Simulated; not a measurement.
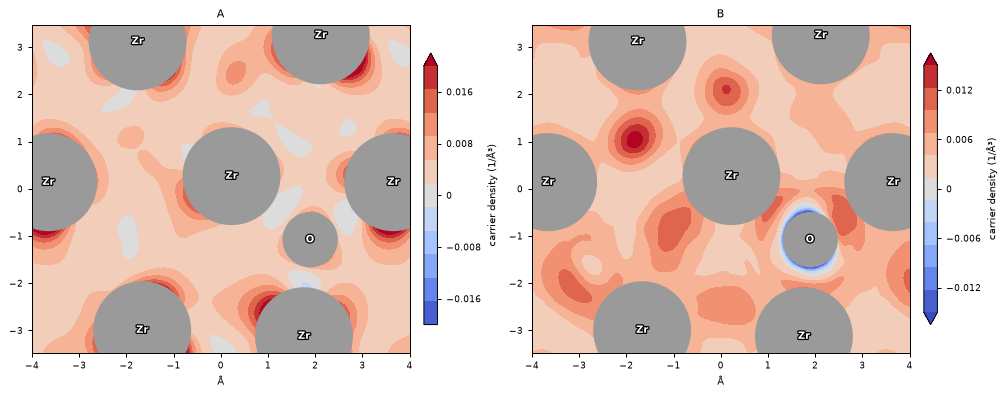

ZrO2, doped once with holes and once with electrons (0.25 e in the calculation's cell of 12 atoms, uniform background, atoms fixed). Each panel shows the carrier's density (positive where it sits) on the (111) plane of the conventional cell; grey discs cover the cores. Cores are masked to 1.0 Å (Zr) and 0.6 Å (O).

Space group Pca2_1; the calculation finds a residual pressure of about 6 GPa at this fixed cell. This isn't the usual form at ambient conditions.

Theory: DFT PBE, scalar-relativistic, plane waves, PAW.

### Which panel shows the hole and which the electron?

A is the electron: outside the cores it is densest at the edge of the masked core of Zr; it divides as O about 55 % and Zr about 45 %. B is the hole: outside the cores it is densest at the edge of the masked core of O; it divides as O about 80 % and Zr about 20 %. Shares are sums over atomic cells sized by the Bader volumes, which fill 30 % (Zr) and 70 % (O) of the cell, so only an excess over these marks a preference; they are shares of the net change, screening included, and the band-edge orbitals themselves can be more concentrated.

Run times: 60 s (electron) and 64 s (hole), on 2 threads of Intel(R) Xeon(R) 6975P-C (Granite Rapids), with other jobs on the host.
